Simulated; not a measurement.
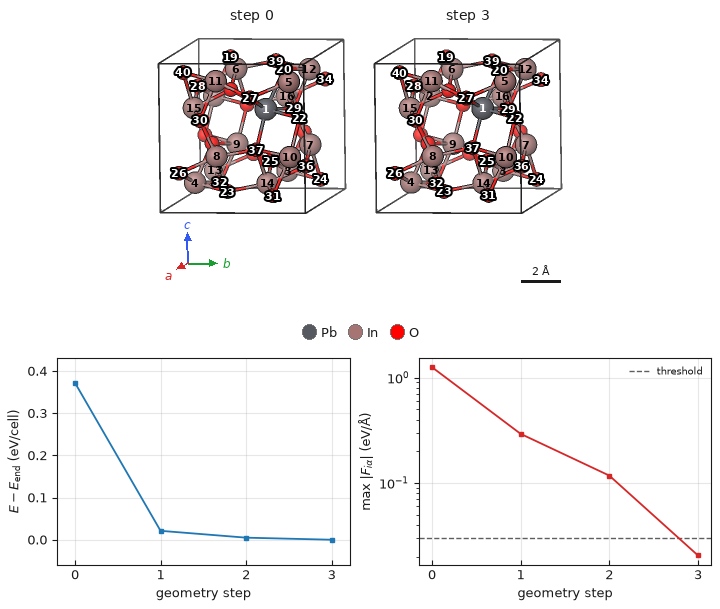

First and last geometry of a relaxation of a defect cell of composition In$_{15}$PbO$_{24}$ (cell charge +1), with the history of the run. The picture is a ball-and-stick view of the cell of the calculation, seen slightly off an axis.

Level of theory: DFT PBEsol, scalar-relativistic, plane waves, PAW. Settings: plane-wave cutoff 420 eV; k-point mesh 2 × 2 × 2; occupations gaussian; smearing width 0.02 eV; mesh shifted by (0.5, 0.5, 0.5); no spin polarisation; atoms relaxed in a fixed cell; force threshold 0.03 eV/Å; at most 40 steps.

What do the curves and the structures tell?

It converged. The largest moves, 0.12 Å, are those of O atoms. Largest moves by element: O 0.12 Å, Pb 0.10 Å, In 0.05 Å. The lattice vectors keep their values. Among the contacts that change: O–Pb 2.368 → 2.258 Å, O–Pb 2.221 → 2.141 Å, In–O 2.222 → 2.290 Å, In–O 2.244 → 2.285 Å. Bond angles that change, for instance: O–Pb–O 154.3° → 158.9°, O–In–O 87.0° → 82.7°, In–O–In 136.3° → 132.1°. After 3 geometry steps the energy has fallen by 0.372 eV per cell of the calculation. Largest force component: 1.3 eV/Å at the start, 0.021 eV/Å at the end.

Limits of the set-up: the periodic images lie only 8.0 Å apart, so the values are limited by the cell's size; the cell is charged, on a uniform background, and energies carry no finite-size correction.

A run of the PBEsol relaxation behind this (40 atoms in its input) needed 37 s (wall time) on 8 threads of Arm Neoverse V1, with a peak memory of 1.5 GiB. Command: `dft run input.yaml --threads 8 --pin off --max-ram 16384MiB --backend cpu --events-out ev --progress --plain --runs-dir out`. The host was shared, and the program was a development build.
